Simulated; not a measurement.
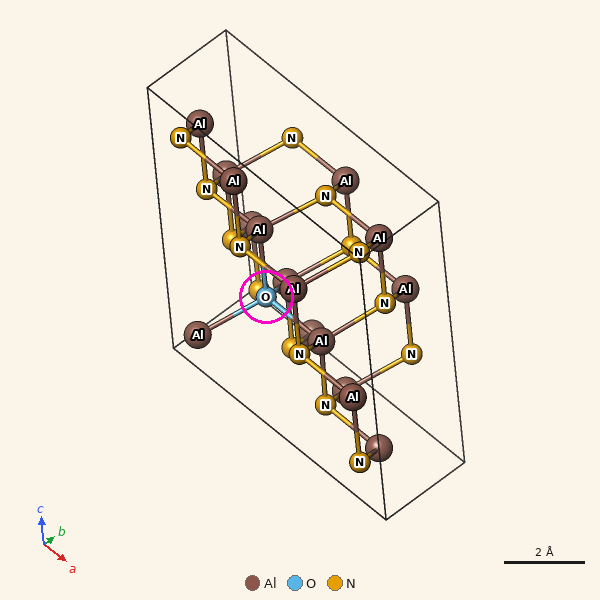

The image is a ball-and-stick drawing of a crystal, viewed slightly off an axis. The edges of the supercell are marked. The host is AlN, in a cell of 32 sites, and the cell carries a charge of +1. A ring marks the defect's site.

### What kind of defect was put in?

Oxygen on a nitrogen site (a substitutional impurity). It is bonded to four Al in a tetrahedral arrangement at about 2.0 Å.

The atoms were relaxed in the host's cell with the program, DFT PBE, scalar-relativistic, plane waves, PAW.

The PBE relaxation behind this (32 atoms in its input) needed 11 s on 4 threads (processor not recorded). The program was a development build.
